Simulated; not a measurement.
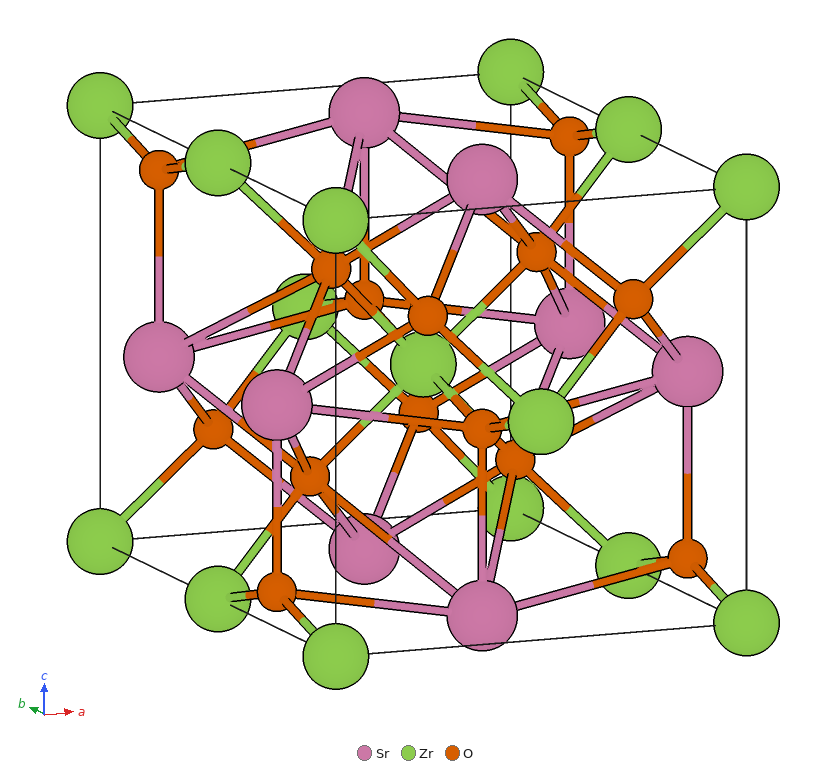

The crystal in a ball-and-stick representation, seen slightly off an axis. Thin lines show the conventional unit cell, with boundary atoms drawn in all their periodic places.

SrZrO₃, space group Imma (No. 74), a = 5.825 Å, b = 8.181 Å, c = 5.843 Å, α = 90.00°, β = 90.00°, γ = 90.00°. Its origin is a structure listed in the Materials Project. Earlier steps of the study, as a rule a relaxation of our own, may have changed the cell and positions, so they can lie some per cent off the listed ones. The program was used for an electronic-structure calculation on it.

This one geometry was computed with an electronic-structure code (DFT, plane waves, PAW) at five levels of theory: PBE0, HSE06, PBE, PBE with spin-orbit coupling and r2SCAN. It was relaxed beforehand with r2SCAN.

**Which level gives the highest pressure at this volume, and what does that say about its equilibrium volume?**

Highest: PBE (2.8 GPa) and PBE with spin-orbit coupling (2.8 GPa), which points to the largest equilibrium volume. Lowest, with the smallest volume: PBE0 (-1.3 GPa) and HSE06 (-1.3 GPa). Levels within 0.5 GPa of each other can't be told apart.

**How does the band gap change with the level of theory?**

PBE with spin-orbit coupling: a gap of 3.62 eV, indirect; PBE: a gap of 3.62 eV, indirect; r2SCAN: a gap of 4.15 eV, indirect; HSE06: a gap of 5.13 eV, indirect; PBE0: a gap of 5.90 eV, indirect.

**Collect the results in a table.**

| level | cutoff (eV) | k-mesh of the run's cell | gap (eV) | pressure (GPa) |
| --- | --- | --- | --- | --- |
| PBE0 | 420 | 4×4×4 | 5.90 | -1.3 |
| HSE06 | 420 | 4×4×4 | 5.13 | -1.3 |
| PBE | 420 | 6×6×6 | 3.62 | 2.8 |
| PBE with spin-orbit coupling | 420 | 6×6×6 | 3.62 | 2.8 |
| r2SCAN | 500 | 6×6×6 | 4.15 | 0.0 |

Gaps are taken on the k-mesh, the band path or extra points of each run.

Time and hardware: 5 timed runs behind this (inputs of 10 atoms) needed 8 s to 1.8 min of wall time each (median 48 s), on 4 threads of Arm Neoverse V2. Among them: PBE band structure, 8 s; r2SCAN single point, 13 s; PBE0 single point, 1.8 min; HSE06 single point, 1.8 min. Launch command: `dft run input.yaml --threads 4 --pin off --max-ram 6451MiB --backend cpu --events-out ev --progress --plain --runs-dir out`. This isn't a like-for-like benchmark. The hosts were shared, and the program was a development build.
